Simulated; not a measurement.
```
CELL_PARAMETERS angstrom
4.66000 0.00000 0.00000
0.00000 4.66000 0.00000
0.00000 0.00000 11.12000
ATOMIC_POSITIONS crystal
Hg 0.00000 0.00000 0.11600
Hg 0.50000 0.50000 0.61600
Hg 0.50000 0.50000 0.38400
Hg 0.00000 0.00000 0.88400
Br 0.00000 0.00000 0.34700
Br 0.50000 0.50000 0.84700
Br 0.50000 0.50000 0.15300
Br 0.00000 0.00000 0.65300
```

Space group I4/mmm.

These are results of DFT PBEsol, scalar-relativistic, plane waves, PAW, not measurements.

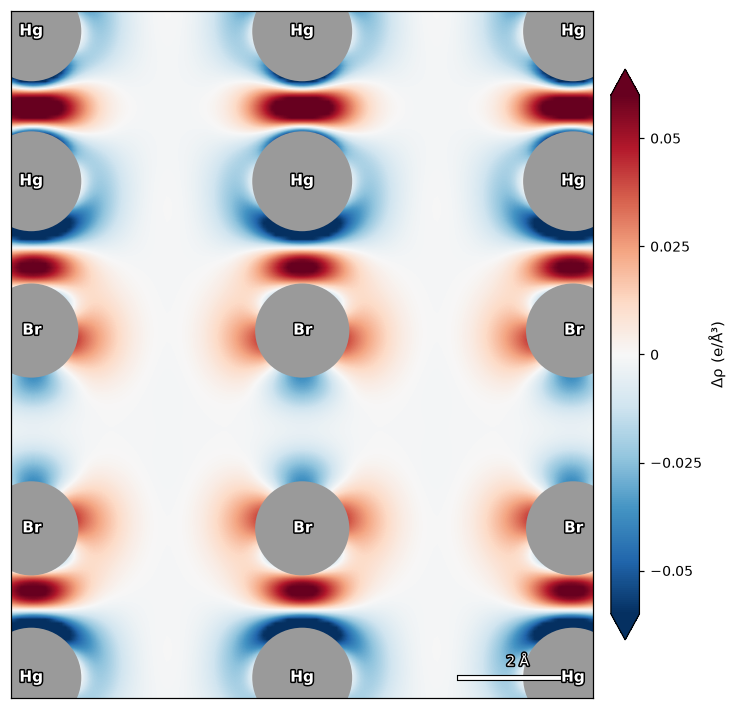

HgBr. Bonding charge density, ρ(crystal) − Σ ρ(neutral atoms): a map on the (100) plane of the conventional cell, with grey discs over the atomic cores. Cores are masked to 0.9 Å (Hg) and 0.8 Å (Br).

In a PAW calculation such maps are meaningful between the atoms, not at the nuclei.

**Where does charge go when the atoms form this crystal?**

Br–Hg (2.57 Å): Δρ is +0.05 e/Å³ at the midpoint.
- Hg–Hg (2.58 Å): Δρ is +0.09 e/Å³ at the midpoint, where it peaks: charge gathers in the bond, as in covalent bonding.
- Over the whole cell, outside the masked cores, the largest gain, 0.09 e/Å³, lies 1.3 Å from a mercury nucleus, and the largest loss lies at the edge of the masked core of Hg.
- The rearranged charge, half the integral of |Δρ|, is about 0.17 e an atom.
- Bader charges: Hg +0.39 and Br −0.39 e.

The run behind this (4 atoms in its input) took 62 s on one thread of Arm Neoverse N1, with a peak memory of 0.44 GiB. Command: `dft run input.yaml --threads 1 --pin off --max-ram 2560MiB --backend cpu --events-out ev --progress --plain --runs-dir out`. The host was shared with other jobs. The program was a development build.
